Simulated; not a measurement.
**NaHO: single-point calculation**

System: NaHO (6 atoms in the cell).
Method: DFT PBE+D3(BJ), scalar-relativistic, plane waves, PAW, no spin polarisation.

The structure derives from an entry of the Crystallography Open Database. Figures and captions count atoms from 1; the log counts them from 0 in places.

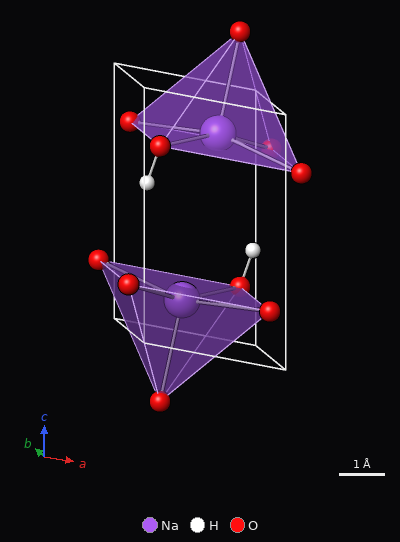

Fig. 1: The structure as given in the input (polyhedral view of the cell of the calculation, seen slightly off an axis; polyhedra are completed across the faces of the cell).

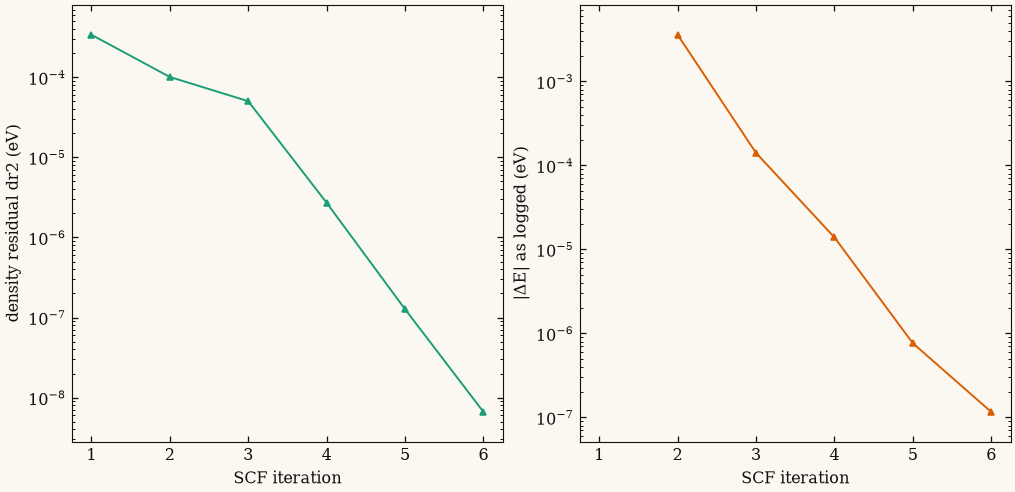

Fig. 2: Convergence of the self-consistent field: density residual dr2 and size of the energy change against the SCF iteration. The residual falls at every step.

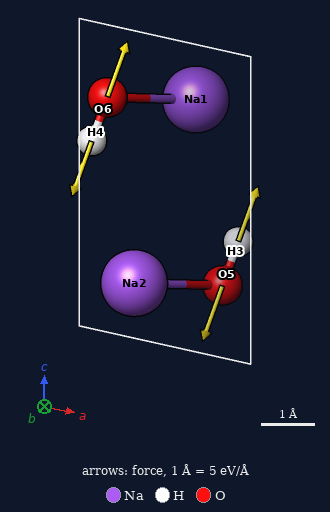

Fig. 3: Forces on the atoms as yellow arrows (ball-and-stick view of the cell of the calculation, along the b axis; atoms are numbered from 1 in the order of the input); the smallest are left out. The largest act on O5, O6 (5.81 eV/Å); H3, H4 (5.78 eV/Å). The geometry is not a stationary point of this energy.

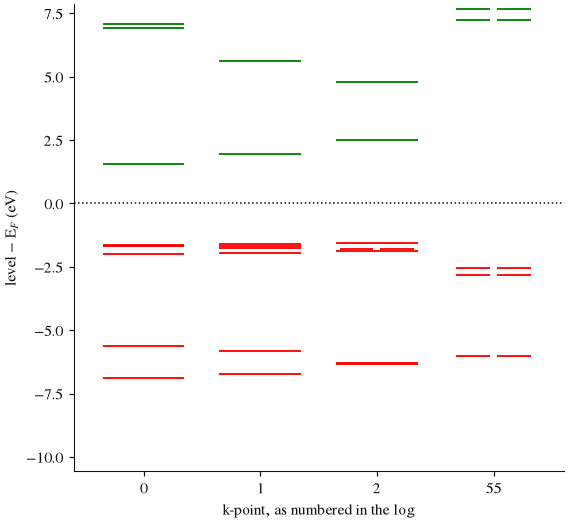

Fig. 4: Kohn–Sham levels near the Fermi level (dotted) at the few k-points that the log prints; levels within 0.02 eV of each other stand side by side. Among these points the highest filled and lowest empty levels are 3.11 eV apart, which is the gap on the mesh.

The input that produced these results follows, with the program's output.

The input:
```yaml
crystal:
  lattice:
    - [3.345, 0.0, 0.0]
    - [0.0, 3.445, 0.0]
    - [-1.27549, 0.0, 5.71695]
  atoms:
    - { symbol: Na, position: [0.68, 0.75, 0.821] }
    - { symbol: Na, position: [0.32, 0.25, 0.179] }
    - { symbol: H, position: [0.927, 0.75, 0.389] }
    - { symbol: H, position: [0.073, 0.25, 0.611] }
    - { symbol: O, position: [0.836, 0.75, 0.236] }
    - { symbol: O, position: [0.164, 0.25, 0.764] }
basis:
  ecutwfc: 420
kpoints:
  mp_grid: { grid: [6, 6, 4] }
hamiltonian:
  xc: pbe
  dispersion: d3bj
scf:
  occupations: { method: gaussian, width: 0.1 }
output:
  forces: true
  stress: true
  eigenvalues: true
```

Command:
```bash
dft run input.yaml --threads 1 --pin off --max-ram 2560MiB --backend cpu --events-out ev --progress --plain --runs-dir out
```

Output:
```
Engine: dft, x86_64-unknown-linux-gnu
Pseudopotentials: kind: paw
Pseudopotential: Na, paw, valence charge 9, recommended cutoff 420 eV (normal), Na.paw
Pseudopotential: H, paw, valence charge 1, recommended cutoff 420 eV (normal), H.paw
Pseudopotential: O, paw, valence charge 6, recommended cutoff 420 eV (normal), O.paw
Functional definition: PBE
  parameter kappa = 0.804
  parameter beta = 0.06672455060314922
  exchange = pbe_x(kappa = kappa, mu = beta*pi^2/3)
  correlation = pbe_c(beta = beta)
Crystal: 6 atoms, lattice volume = 65.879 Å³
Basis set: ecut = 420 eV, 1297 PW (Γ), exchange–correlation on 48×48×80 points (8 copies of the dense FFT grid, shifted against one another)
Bands: 22, of which v1, the nominal top of the filled ones, is band 16 counted from 1 (15 counted from 0)
Symmetry: 4 space group operations
Space group: P21/m (ITA 11), of the structure as read, at distance tolerance 4.0e-5 Å
k-points: 56 of 144
Non-local potential: Na, projectors of the file, l = 0: 3, l = 1: 2, l = 2: 1
Non-local potential: H, projectors of the file, l = 0: 2, l = 1: 1
Non-local potential: O, projectors of the file, l = 0: 2, l = 1: 2, l = 2: 1
PAW form: soft (Blöchl's): semilocal exchange-correlation on the pseudo side does not see the compensation charge
PAW one-centre angular grid: Na, 110 points (default); XC on 64 Gauss nodes
PAW one-centre angular grid: H, 110 points (default); XC on 64 Gauss nodes
PAW one-centre angular grid: O, 110 points (default); XC on 64 Gauss nodes
Initial density: superposition of atomic densities (neutral atoms: chi_scale 0, normalization atom), corrected by the library's trained network
Initial wavefunctions: pseudopotential atomic-orbital guess
Functional: x = pbe(κ = 0.804, μ = 0.2195149727645171), c = pbe(β = 0.06672455060314922)
SCF iter   1: F=—  HF=-4142.709838 eV  |F-HF|=—  |Δ(HF+E_count)|=         —  Δρ=1.18e-3  dr2=3.40e-4  ethr=1.77e-3  ⟨swp⟩=5.5  Hψ=5722  notcnv=0  defer=7
preconditioner: auto → none  [insulator: Δε(μ)=3.117 eV  Ē_g=21.986 eV  σ=0.100 eV  W_gap=1.00  n_scr=16 (ndim 8)  ℏωp=24.2 eV  f_vac=0.127  D(μ)=0.00/eV (n_scr^D=0)  ε∞_Penn≈2.2]
SCF iter   2: F=—  HF=-4142.706253 eV  |F-HF|=—  |Δ(HF+E_count)|=   3.59e-3  Δρ=6.09e-4  dr2=1.01e-4  ethr=1.06e-6  ⟨swp⟩=2.3  Hψ=2582  notcnv=0  defer=8
SCF iter   3: F=—  HF=-4142.706394 eV  |F-HF|=—  |Δ(HF+E_count)|=   1.41e-4  Δρ=3.32e-4  dr2=5.03e-5  ethr=3.15e-7  ⟨swp⟩=2.0  Hψ=1931  notcnv=0
automatic band count: iteration 3 solves 21 bands in place of 22: the levels show a gap, and the empty bands left out lie too high to hold charge; the band table lists the bands solved (type scf.n_extra_bands for more)
SCF iter   4: F=—  HF=-4142.706380 eV  |F-HF|=—  |Δ(HF+E_count)|=   1.39e-5  Δρ=8.36e-5  dr2=2.71e-6  ethr=1.57e-7  ⟨swp⟩=2.1  Hψ=1937  notcnv=0
SCF iter   5: F=—  HF=-4142.706380 eV  |F-HF|=—  |Δ(HF+E_count)|=   7.64e-7  Δρ=2.61e-5  dr2=1.27e-7  ethr=8.48e-9  ⟨swp⟩=3.2  Hψ=2171  notcnv=0
SCF iter   6: F=-4142.706380 eV  HF=-4142.706380 eV  |F-HF|=1.12e-8  |Δ(HF+E_count)|=   1.16e-7  Δρ=5.56e-6  dr2=6.62e-9  ethr=3.13e-10  ⟨swp⟩=6.3  Hψ=4671  notcnv=0
SCF 1 converged in 6 iterations: F = -4142.706380 eV  dr2 = 6.62e-9
  greatest PAW one-centre occupation: 0.999 electrons in one spin orbital (limit 2), on the Na atom at site 1 (counted from 0), in its partial waves of l = 0
SCF converged after 6 iterations
Free energy (F): -4142.706380 eV
Harris-Foulkes:  -4142.706380 eV  (|F-HF|=1.12e-8)
Internal energy: -4142.706380 eV  (E = F + TS)
E sigma→0 (E₀):  -4142.706380 eV
Fermi energy:    3.199783 eV
--- Per-component energies (eV) ---
  E_band       = -490.319978
  E_kinetic    = 628.120707
  E_local      = -3447.271965  (includes V_loc(G=0)·N_el)
  E_nonlocal   = 331.891821
  E_hartree    = 1233.021011
  E_xc         = -246.224257
  E_vxc        = -315.067947  (∫ρ·V_xc dr)
  E_paw        = -845.112330  (= ΣΔE_a)
  E_vpaw       = -154.037030  (= ΣTr[D̂ρ^β])
  E_aug_tail   = 0.002040  (compensation charges beyond the density's cutoff)
  E_ewald      = -1796.364518
  E_disp       = -0.768888  (pairwise vdW)
  E_smearing   = -0.000000  (= −TS)
  E_closure    = 0.000000  (closes the sum)
  Σ components = -4142.706380   (vs F -4142.706380, Δ=0.00e0)
--- Forces (eV/Å), atoms counted from 1 ---
  atom   1  Na    -0.01276888     0.00000000     0.08603756
  atom   2  Na     0.01276888    -0.00000000    -0.08603756
  atom   3  H      0.72581971     0.00000000     5.72954188
  atom   4  H     -0.72581971    -0.00000000    -5.72954188
  atom   5  O     -0.72882739    -0.00000000    -5.76538552
  atom   6  O      0.72882739     0.00000000     5.76538552
  max |Σ_I F_I| component: 1.78e-15 eV/Å
--- Stress (GPa, compression-positive) ---
        0.425698       0.000000       2.644406
        0.000000      -1.855366       0.000000
        2.644406       0.000000      22.178239
  P = ⅓ Tr σ = 6.9162 GPa (69.162 kbar)
--- Band table (eV; the first three rows and the last of 56) ---
  k-point 0: bands = ["-47.4280", "-47.4152", "-19.4574", "-19.3971", "-19.3164", "-19.3139", "-19.2772", "-19.2694", "-16.1776", "-15.8294", "-3.6681", "-2.4049", "1.2059", "1.5109", "1.5375", "1.5656", "4.7550", "10.1180", "10.2958", "12.8353", "14.0594"]
  k-point 1: bands = ["-47.4279", "-47.4153", "-19.4543", "-19.4039", "-19.3166", "-19.3135", "-19.2770", "-19.2699", "-16.1387", "-15.8634", "-3.5195", "-2.6368", "1.2532", "1.4387", "1.5125", "1.6097", "5.1532", "8.8252", "11.4523", "12.9060", "14.3045"]
  k-point 2: bands = ["-47.4278", "-47.4154", "-19.4501", "-19.4117", "-19.3168", "-19.3130", "-19.2767", "-19.2704", "-16.0859", "-15.9113", "-3.1437", "-3.0926", "1.3441", "1.4042", "1.4152", "1.6444", "5.6850", "7.9942", "12.2535", "12.8413", "13.9173"]
  k-point 55: bands = ["-47.4164", "-47.4164", "-19.4136", "-19.4136", "-19.3757", "-19.3757", "-19.3100", "-19.3100", "-15.8351", "-15.8351", "-2.8084", "-2.8084", "0.3773", "0.3773", "0.6466", "0.6466", "10.4479", "10.4479", "10.8646", "10.8646", "12.1785"]
```

Results in brief:

```tsv
quantity	value
outcome	converged
space group (tolerance 0.01 Å)	P2₁/m (11)
electrons treated	32
free energy	−4142.7064 eV
Fermi energy	3.200 eV
gap on the k-point mesh	3.11 eV
pressure	6.92 GPa
largest force (length of the vector)	5.811 eV/Å
hardware	1 thread of Intel Xeon (Sapphire Rapids), 192 GiB of memory available, shared host
wall time	2.4 s
peak memory	0.44 GiB
```
